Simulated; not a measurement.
```yaml
crystal:
  lattice:
    - [3.49477, 0.00000, 0.00000]
    - [1.74738, -3.02656, -4.19471]
    - [1.74738, 3.02656, -4.19471]
  atoms:
    - { symbol: Mg, position: [0.87675, 0.46315, 0.78335] }
    - { symbol: Mg, position: [0.37675, 0.96315, 0.28335] }
    - { symbol: Mg, position: [0.12675, 0.53335, 0.21315] }
    - { symbol: Mg, position: [0.62675, 0.03335, 0.71315] }
    - { symbol: O, position: [0.62234, 0.72454, 0.03078] }
    - { symbol: O, position: [0.12234, 0.22454, 0.53078] }
    - { symbol: O, position: [0.37234, 0.28078, 0.97454] }
    - { symbol: O, position: [0.87234, 0.78078, 0.47454] }
```

Space group Cmc2₁; a point of a scan over the structure, not its minimum; a cell that goes back to a database of computed crystals (as listed there, or changed since), not necessarily the ambient phase; not relaxed (largest force 1.5 eV/Å); PAW files of the earlier set (soft_1).

Computed with an electronic-structure code, DFT PBEsol, scalar-relativistic, plane waves, PAW.

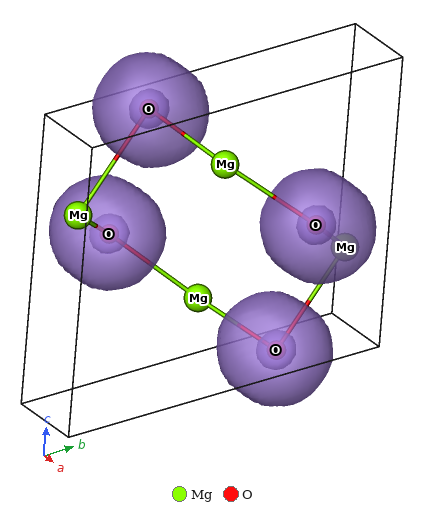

MgO. Isosurface of the ELF at 0.65 (purple), seen slightly off an axis. Core shells and regions of very low density are left out. Sticks mark near contacts.

Where are the electrons localised?

At this value the surface marks out four regions wrapped around O (the valence shell of each), counted in one cell of 8 atoms. Any copies at cell faces, edges or corners count once. Along the contacts the grid gives the following. Mg–O (1.90 Å): the ELF peaks at about 0.85 in the valence shell of O, 0.6 Å from its nucleus, and is about 0.35 at the midpoint (a largely ionic contact). Mg–O (2.06 Å): the ELF peaks at about 0.85 in the valence shell of O, 0.6 Å from its nucleus, and is about 0.35 at the midpoint; a closed-shell, largely ionic contact.

The PBEsol single point behind this (8 atoms in its input) took 56 s of wall time on 2 threads of Arm Neoverse N1, with a peak memory of 0.56 GiB. Command: `dft run input.yaml --threads 2 --pin off --max-ram 4096MiB --backend cpu --events-out ev --progress --plain --runs-dir out`. The host was shared with other jobs. The program was a development build.
